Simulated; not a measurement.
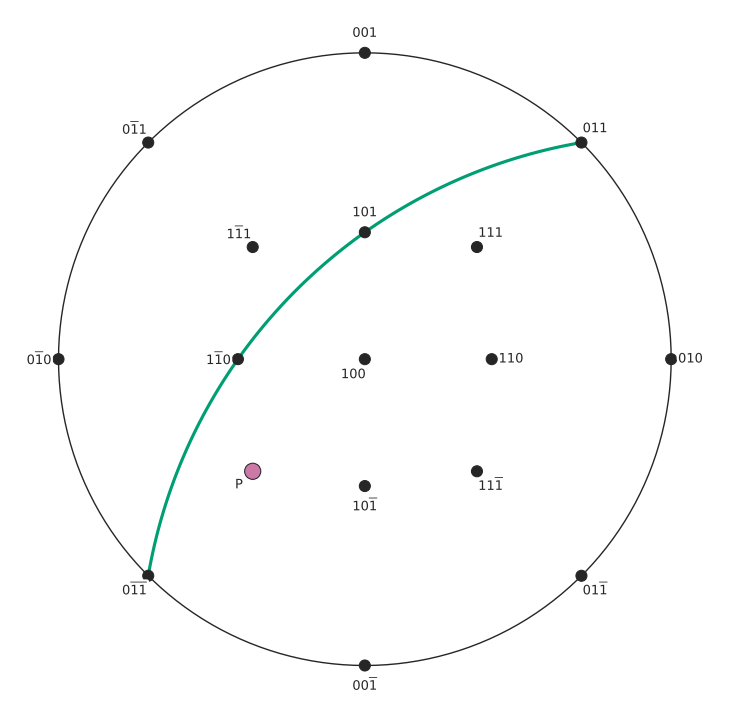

Crystal: Co, the end point of a relaxation with DFT PBEsol, scalar-relativistic, plane waves, PAW. Stereographic projection of plane normals (upper hemisphere) centred on (1 0 0). Symmetry computed with spglib at a tolerance of 0.002 Å; standard conventional cell.

a = 3.467 Å, b = 3.467 Å, c = 3.467 Å, α = 90.00°, β = 90.00°, γ = 90.00°.

### Index the pole marked P.

P is (1 −1 −1), 54.7° from the centre.

### Which zone does the coloured great circle trace?

The zone [1 1 −1]: its poles satisfy h + k − l = 0.

### What is the angle between the normals of (1 −1 −1) and (1 0 1), and what are their d_hkl = 1/|g|?

90.0°; d = 2.001 Å and 2.451 Å.

Cost: the PBEsol cell relaxation behind this took 42 s (wall time) on one thread (processor not recorded). The program was a development build.
